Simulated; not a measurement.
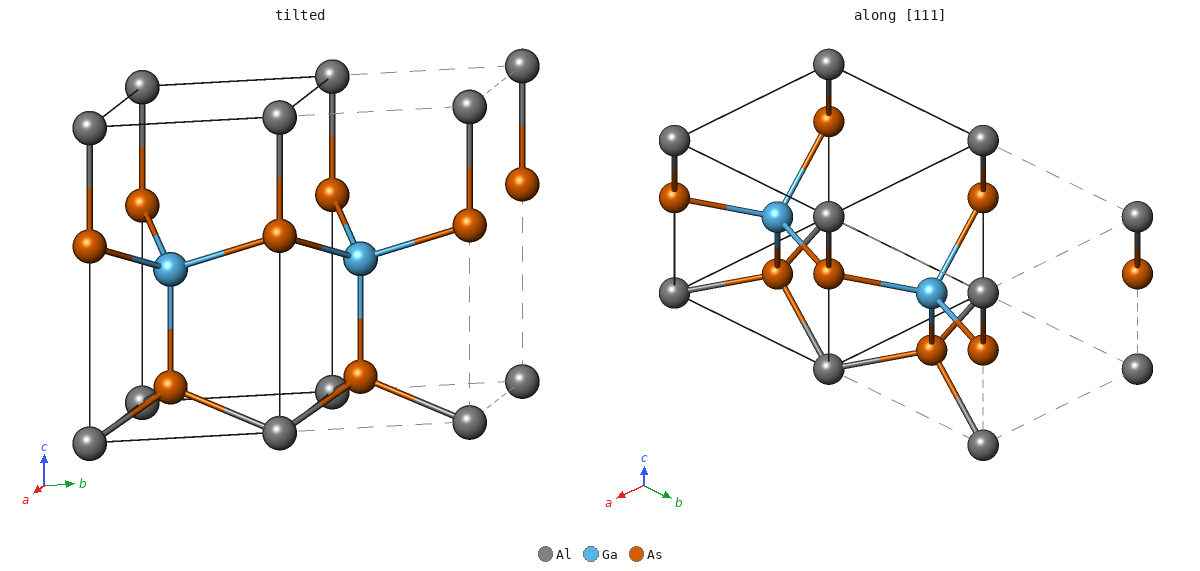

Ball-and-stick representation of a periodic structure, projected slightly off an axis and along [111]. A 1×2×1 array of cells is drawn; the conventional unit cell has the solid edges. Cell: a = 4.000 Å, b = 4.000 Å, c = 6.590 Å, α = 90.00°, β = 90.00°, γ = 120.00°.

State composition, symmetry and coordination.

- The material is AlGaAs2.
- The atoms follow space group P3m1 (No. 156); the Bravais lattice is primitive hexagonal.
- With Z = 1, the cell contains 1 Al, 1 Ga, 2 As.
- Al bonds to four As in a tetrahedral arrangement at about 2.5 Å. The coordination shell of Ga holds four As in a tetrahedral arrangement at about 2.5 Å. As takes two kinds of site: 1c with three Al and one Ga in a tetrahedral arrangement (about 2.5 Å to Al, 2.5 Å to Ga); 1a with three Ga and one Al in a tetrahedral arrangement (about 2.5 Å to Ga, 2.5 Å to Al).
- The bonds build a three-dimensional framework.

The structure was taken from a structure listed in the Materials Project, with elements exchanged, so it need not be a known form of the compound. The picture shows the end point of a geometry optimisation with DFT r2SCAN, scalar-relativistic, plane waves, PAW.

Timing: the r2SCAN cell relaxation behind this (16 atoms in its input) took 5.9 min of wall time on 2 threads of Arm Neoverse V2, with a peak memory of 2.1 GiB. Command: `dft run input.yaml --threads 2 --pin off --max-ram 5120MiB --backend cpu --events-out ev --progress --plain --runs-dir out`. The host was shared, and the program was a development build.
